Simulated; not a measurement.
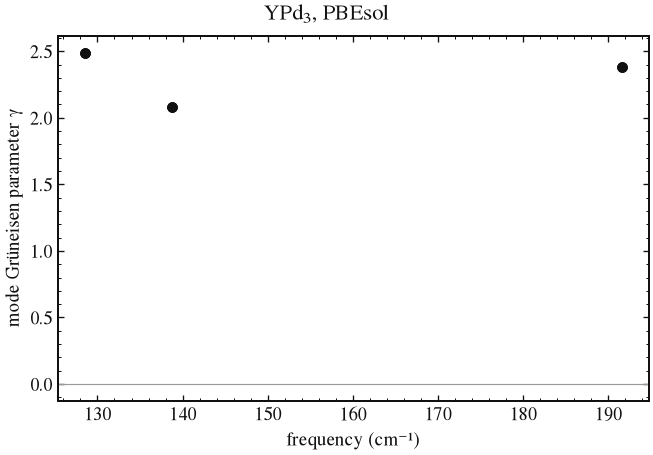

Calculation: mode Grüneisen parameters, minus d ln(frequency) over d ln(volume), from cells at 0.98 and 1.02 times the rest volume with shape and atoms relaxed, modes matched by rank; plane waves with PAW datasets, Γ-centred k mesh. Level: PBEsol, no spin polarisation.

```tsv
setting	value
wave cutoff	420 eV
k mesh	10×10×10
occupations	Fermi–Dirac
smearing width	0.15 eV
phonon method	linear response
q mesh	1×1×1
```

The given structure:
```
CELL_PARAMETERS angstrom
4.05722 0.00000 0.00000
0.00000 4.05722 0.00000
0.00000 0.00000 4.05722
ATOMIC_POSITIONS crystal
Y 0.00000 0.00000 0.00000
Pd 0.00000 0.50000 0.50000
Pd 0.50000 0.00000 0.50000
Pd 0.50000 0.50000 0.00000
```

Mode Grüneisen parameters against frequency for YPd₃, space group Pm-3m (No. 221).

They run from 2.08 to 2.49; none is negative, so every mode shown stiffens under compression.

Limits of the calculation: metal sensitive to the k mesh.

Wall times: PBEsol single point (2 runs, 4 atoms), 7 to 7.2 s each; PBEsol cell relaxation (4 atoms), 31 s; PBEsol phonon run (3 runs), 4.1 to 4.3 min each. They ran on one thread of Arm Neoverse V1. This isn't a like-for-like benchmark. The hosts were shared, and the program was a development build.
